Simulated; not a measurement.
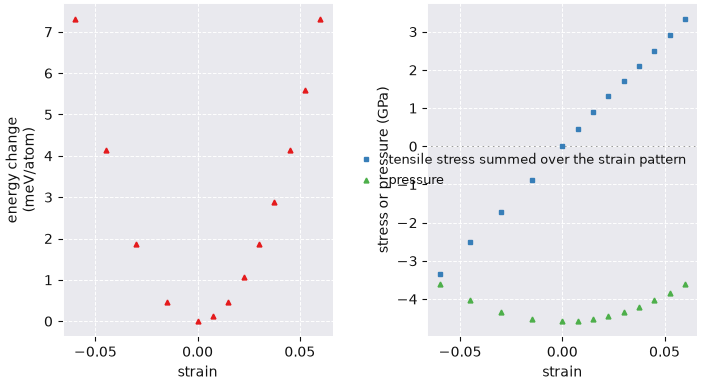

The picture above shows the energy change, tensile stress summed over the strain pattern and pressure against strain for CuPd, space group Pm-3m (No. 221).

Structure:
```yaml
crystal:
  lattice:
    - [2.98800, 0.00000, 0.00000]
    - [0.00000, 2.98800, 0.00000]
    - [0.00000, 0.00000, 2.98800]
  atoms:
    - { symbol: Cu, position: [0.00000, 0.00000, 0.00000] }
    - { symbol: Pd, position: [0.50000, 0.50000, 0.50000] }
```

Calculation: homogeneous strain of a crystal along one Voigt pattern with engineering shear, fractional coordinates fixed, by plane-wave density functional theory with PAW datasets, free energies less that of the undisturbed cell, pressure positive in compression; scalar-relativistic. Level: PBEsol, no spin polarisation.

- wave cutoff: 420 eV
- k mesh: 16×16×16
- occupations: Gaussian
- smearing width: 0.15 eV
- k shift: (0, 0, 0) (mesh steps)
- start: as given
- strain pattern: (1, -1, 0, 0, 0, 0) (xx yy zz yz xz xy with engineering shear)

The points at strain −0.045, −0.015, 0.03 and 0.06 follow from computed ones by symmetry.

### At which strain is the energy change least?

The lowest computed point is at strain 0.0000 (0.00 meV/atom).

### What does the tensile stress summed over the strain pattern do across the range?

It rises from −3.344 GPa at strain −0.0600 to 3.344 GPa at 0.0600, and changes sign near 0.000.

Caveats: reference crystal is not relaxed.

The computed values:

```tsv
strain	energy change (meV/atom)	tensile stress summed over the strain pattern (GPa)	pressure (GPa)
-0.0600	7.32	-3.344	-3.613
-0.0450	4.13	-2.508	-4.037
-0.0300	1.86	-1.719	-4.339
-0.0150	0.47	-0.886	-4.520
0.0000	0.00	0.000	-4.580
0.0075	0.12	0.447	-4.565
0.0150	0.47	0.886	-4.520
0.0225	1.06	1.311	-4.444
0.0300	1.86	1.719	-4.339
0.0375	2.89	2.115	-4.203
0.0450	4.13	2.508	-4.037
0.0525	5.60	2.912	-3.840
0.0600	7.32	3.344	-3.613
```

Time and hardware: 9 of the runs behind this (PBEsol single point; inputs of 2 atoms) took 6.5 to 21 s of wall time each (median 16 s), on one thread of Arm Neoverse V1 or Arm Neoverse V2. Launch command: `dft run input.yaml --threads 1 --pin off --max-ram 2560MiB --backend cpu --events-out ev --progress --plain --runs-dir out`. The hosts were shared, so the times are rough. The program was a development build.
